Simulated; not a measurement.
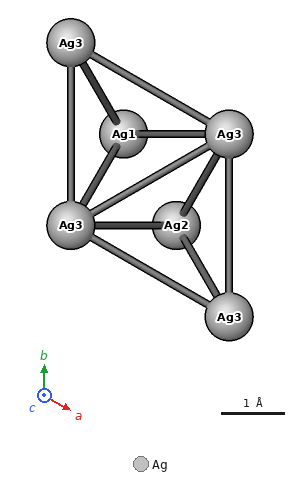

Energy scan for a crystal of Ag (P6_3/mmc), in which the cell is strained equally along x and y and separately along z, with the atoms kept at their fractional coordinates. x, y and z are the Cartesian axes of the input. The picture shows the reference cell. The picture is a ball-and-stick view of the cell of the calculation, repeated 1 × 1 × 1 with one cell outlined, seen along the c axis.

Level of theory: DFT r2SCAN, scalar-relativistic, plane waves, PAW. (plane-wave cutoff 500 eV; k-point mesh 18 × 18 × 6; occupations gaussian; smearing width 0.15 eV; no spin polarisation). Energies (free energies at the smearing named) are counted from the relaxed crystal.

```
Ag
1.0
     2.90521    0.00000    0.00000
    -1.45260    2.51598    0.00000
     0.00000    0.00000    9.46699
Ag
4
Direct
  0.33333 0.66667 0.25000
  0.66667 0.33333 0.75000
  0.00000 0.00000 0.00000
  0.00000 0.00000 0.50000
```

Q: Predict the energy profile on a grid with rows −0.030, −0.015, 0.000, 0.015, 0.030 and columns −0.030, −0.015, 0.000, 0.015, 0.030 (strain along x and y; strain along z).

A: Rows: strain along x and y; columns: strain along z; values in meV/atom.

```tsv
	−0.030	−0.015	0.000	0.015	0.030
−0.030	52.4	36.4	25.9	20.3	19.0
−0.015	23.7	12.3	6.0	4.1	6.1
0.000	9.6	2.5	0.0	1.5	6.6
0.015	7.7	4.4	5.5	10.2	18.1
0.030	15.9	16.2	20.5	28.0	38.5
```

In pairs of (strain along x and y; strain along z): the lowest computed point lies at (0.000, 0.000) (0.0 meV/atom), the highest at (−0.030, −0.030) (52.4 meV/atom). The valley is tilted: raising the in-plane strain is made harder by raising the strain along z. Over the ranges scanned the energy rises more along the first axis, the in-plane strain. The pressure runs from −7.0 GPa at (0.030, 0.030) to 12.2 GPa at (−0.030, −0.030).

As a map, interpolated between the computed points (dots):

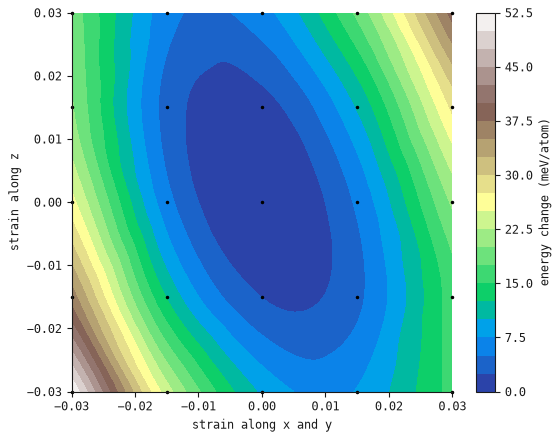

Cost: 25 of the runs behind this (r2SCAN single point; inputs of 4 atoms) took 7.4 to 18 s of wall time each (median 11 s), on 2 threads of virtual AMD Turin (Zen 5). Launch command: `dft run input.yaml --threads 2 --pin off --max-ram 5120MiB --backend cpu --events-out ev --progress --plain --runs-dir out`. The hosts were shared with other jobs. The program was a development build.
